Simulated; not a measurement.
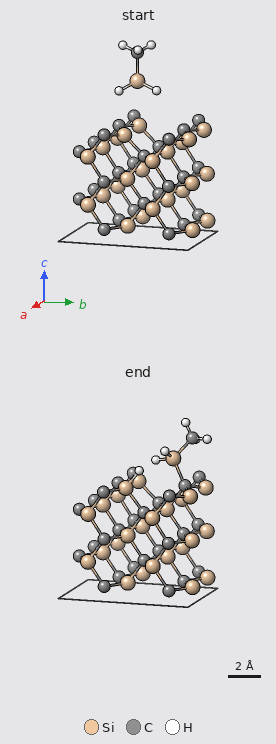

The structure of a slab of composition Si7H2C7 (cut from the F-43m phase) before (top) and after (bottom) a constrained relaxation, at one scale.

The picture is a ball-and-stick view of the cell of the calculation, outlined in the plane, without the vacuum (origin shifted), seen slightly off an axis.

Case: 1 MeSiH3 a cell, upright, over a bridge Si-C site. The slab is the (1 1 0) face of SiC with MeSiH3 on it. 16 atoms are held fixed.

Theory: DFT PBE+D3(BJ), scalar-relativistic, plane waves, PAW. Set-up: plane-wave cutoff 420 eV; k-point mesh 3 × 2 × 1; occupations gaussian; smearing width 0.05 eV; no spin polarisation; dipole correction; atoms relaxed in a fixed cell; force threshold 0.04 eV/Å; at most 100 steps.

What changed between the two?

Answer. Over 60 accepted moves (63 points after the start) the energy falls by 2.694 eV per cell of the calculation. The largest force component left free by the constraints goes from 1.1 to 0.015 eV/Å. The line search rejected the trial steps at points 6, 56 of the run, counted from 0. 1 step only repeated the SCF at the same geometry. The forces were under the threshold at step 7 (counted from 0), but the run went on from there. An H atom moves most: 4.88 Å at 65° to the normal (−c side). By element the largest moves are H 4.88 Å, C 3.97 Å, Si 2.91 Å. The cell doesn't change. Near-neighbour distances that change, for instance: C–Si 4.526 → 1.897 Å, Si–Si 5.279 → 2.998 Å, H–Si 3.048 → 1.493 Å, H–Si 1.470 → 2.571 Å. New near contacts form, among them: C–Si (4.53 → 1.90 Å), H–Si (3.05 → 1.49 Å). Near contacts open, among them: H–Si (1.47 → 2.57 Å). Bond angles that change, for instance: Si–C–Si 99.5° → 109.9°, Si–C–Si 98.4° → 107.0°, Si–C–Si 99.5° → 108.1°.

Limits of the set-up: the periodic images lie only 6.1 Å apart, so the values are limited by the cell's size.

The PBE+D3(BJ) relaxation behind this (48 atoms in its input) took 37 min on 4 threads of Intel Xeon Platinum 8259CL (Skylake/Cascade Lake), with a peak memory of 3.3 GiB. Command: `dft run input.yaml --threads 4 --pin off --max-ram 10240MiB --backend cpu --events-out ev --progress --plain --runs-dir out`. The host was shared with other jobs. The program was a development build.
